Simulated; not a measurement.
System: Ag, space group P6_3/mmc (No. 194).

Starting cell:
```xyz
2
Lattice="2.9307 0.0000 0.0000 -1.4653 2.5380 0.0000 0.0000 0.0000 4.8093" Properties=species:S:1:pos:R:3 pbc="T T T"
Ag    0.0000    1.6920    1.2023
Ag    1.4653    0.8460    3.6070
```

Input of one of the runs behind the figure:
```
crystal:
  lattice:
    - [2.9306647846, 0.0, 0.0]
    - [-1.4653323923, 2.5380301534, 0.0]
    - [0.0, 0.0, 4.8093355498]
  atoms:
    - { symbol: Ag, position: [0.3333333333, 0.6666666667, 0.25] }
    - { symbol: Ag, position: [0.6666666667, 0.3333333333, 0.75] }
basis:
  ecutwfc: 420
kpoints:
  mp_grid: { grid: [18, 18, 10] }
hamiltonian:
  xc: pbe
scf:
  occupations: { method: fermi_dirac, width: 0.15 }
output:
  eigenvalues: true
phonons:
  method: dfpt
  eigenvectors: true
```

Launched with:
```bash
dft run input.yaml --threads 1 --pin off --max-ram 3072MiB --backend cpu --events-out ev --progress --plain --runs-dir out
```

Method: mode Grüneisen parameters, minus d ln(frequency) over d ln(volume), from cells at 0.98 and 1.02 times the rest volume with shape and atoms relaxed, modes matched by rank; plane waves with PAW datasets, Γ-centred k mesh. Level: PBE, no spin polarisation.

- wave cutoff: 420 eV
- k mesh: 18×18×10
- occupations: Fermi–Dirac
- smearing width: 0.15 eV
- phonon method: linear response
- q mesh: 1×1×1

Predict the mode Grüneisen parameters against frequency.

They run from 2.12 to 2.80; none is negative, so every mode shown stiffens under compression.

```csv
at,frequency (cm⁻¹),γ
(0 0 0),64.4,2.12
(0 0 0),64.4,2.12
(0 0 0),156.0,2.80
```

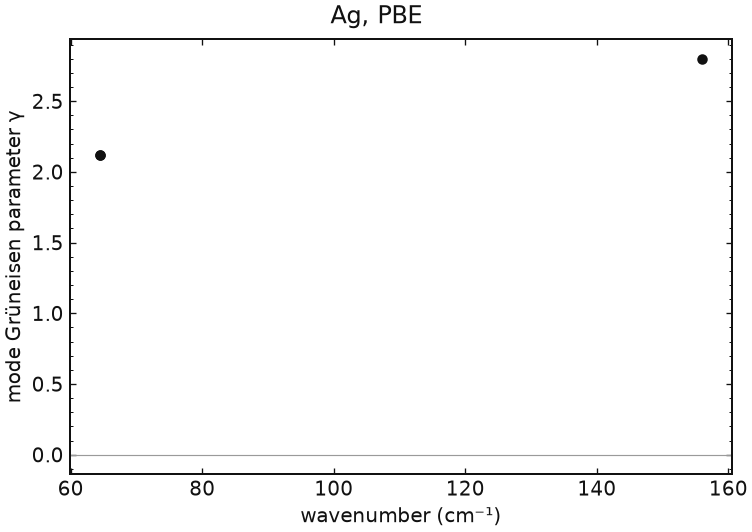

Limits of the calculation: metal sensitive to the k mesh.

Wall times: PBE fixed-volume relaxation (2 runs, 2 atoms), 8.4 to 10 s each; PBE cell relaxation (2 atoms), 20 s; PBE phonon run (3 runs), 48 to 53 s each. They ran on one thread of Intel Xeon 6975P-C (Granite Rapids). Each time covers all that its run computed. The hosts were shared, and the program was a development build.
